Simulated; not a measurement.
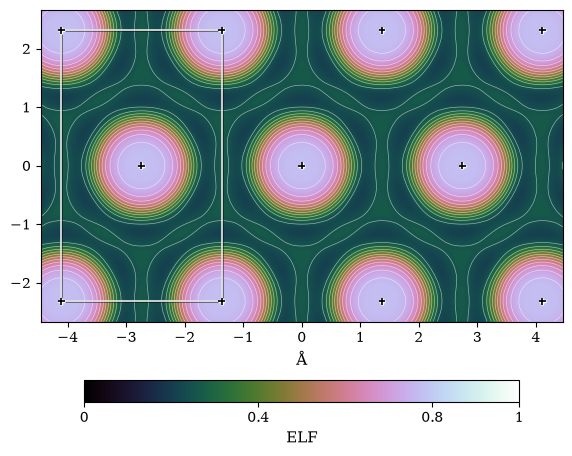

The ELF on a plane through atoms (crosses mark nuclei in the plane).

Method: DFT r2SCAN, scalar-relativistic, plane waves, PAW.

Candidates:
A. Al2Ru, a = 8.97 Å, b = 3.12 Å, c = 3.12 Å, α = 90.00°, β = 109.78°, γ = 90.00°. Space group C2/m; a cell that goes back to a database of computed crystals (as listed there, or changed since), not necessarily the ambient phase; computed without spin polarisation.
B. WS2, a = 3.32 Å, b = 3.32 Å, c = 16.49 Å, α = 90.00°, β = 90.00°, γ = 120.00°. Space group P-6m2; a structure from a database of computed crystals, not necessarily the ambient phase; changed on purpose from its base cell (biaxial strain in the a-b plane, c and atoms relaxed: +4.5 %); computed pressure about −3 GPa in this cell.
C. Rh, a = 2.74 Å, b = 2.74 Å, c = 3.73 Å, α = 90.00°, β = 90.00°, γ = 90.00°. Space group I4/mmm; a structure from a database of computed crystals, not necessarily the ambient phase; changed on purpose from its base cell (biaxial strain in the a-b plane, c and atoms relaxed: +2.0 %); computed pressure about −6 GPa in this cell; computed without spin polarisation.

> Which system is this?

Candidate C: Rh on the (011̄) plane of the conventional cell, which holds Rh. Rh–Rh (2.69 Å): the ELF is about 0.25 at the midpoint: no shared electron pair shows on this line. Rh–Rh (2.74 Å): the ELF is about 0.25 at the midpoint (no shared electron pair shows on this line).

Wall-clock times: r2SCAN cell relaxation (2 runs, 2 to 3 atoms), 1.8 to 5.3 min each; r2SCAN relaxation (6 atoms), 3.9 min. They ran on one thread of AMD EPYC (Zen 3). Launch command: `dft run input.yaml --threads 1 --pin off --max-ram 2560MiB --backend cpu --events-out ev --progress --plain --runs-dir out`. This isn't a like-for-like benchmark. The hosts were shared, and the program was a development build.
